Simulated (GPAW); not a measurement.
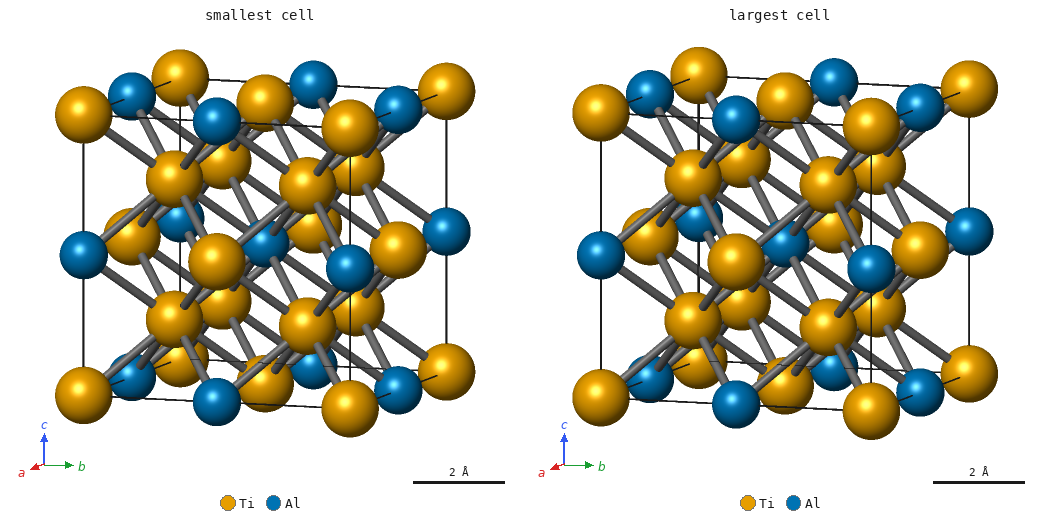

Ti₃Al, D0₃ (BiF₃ or Fe₃Al type), space group Fm-3m (No. 225), relaxed (cell and atoms, zero pressure) with five choices of dispersion term on top of PBEsol; the smallest and the largest of the relaxed conventional cells are drawn to one scale (sticks follow a distance rule). The start was a structure listed in the Materials Project. It needn't be the stable form of this composition.

Alike in all runs: GPAW 26.7.0; functional PBEsol; potentials PAW data sets generated in the run's folder for this functional; cutoff 600 eV; k mesh 7 × 7 × 7 on the run's cell of 4 atoms; occupations fermi-dirac, width 0.05 eV; no spin polarisation; no spin-orbit coupling. All runs are metallic.

| level | volume (Å³/atom) | a (Å) |
| --- | --- | --- |
| D4 | 15.95 | 6.343 |
| D3(BJ) | 15.41 | 6.271 |
| none | 16.13 | 6.367 |
| D3(BJ)-ATM | ? | ? |
| D3 | 15.58 | 6.293 |

**What does D3(BJ)-ATM give?**

Volume 15.54 Å³/atom; a 6.289 Å. That is between D3(BJ) and D3 in volume.

**Order the levels by the relaxed volume, smallest first.**

D3(BJ) (15.41 Å³/atom), D3(BJ)-ATM (15.54 Å³/atom), D3 (15.58 Å³/atom), D4 (15.95 Å³/atom), none (16.13 Å³/atom). Rows within a few tenths of a per cent can't be told apart.

Caveat: the grids may change between steps; pairwise dispersion terms can overbind metals strongly.

Cost: 5 timed runs behind this (inputs of 4 atoms) took 2.8 to 5.9 min of wall time each (median 3 min), on one thread of Arm Neoverse V1. Of these: PBEsol+D3(BJ) cell relaxation, 2.8 min; PBEsol cell relaxation, 2.9 min; PBEsol+D3 cell relaxation, 3 min; PBEsol+D4 cell relaxation, 5.9 min. This isn't a like-for-like benchmark. The hosts were shared with other jobs, which can slow a run.
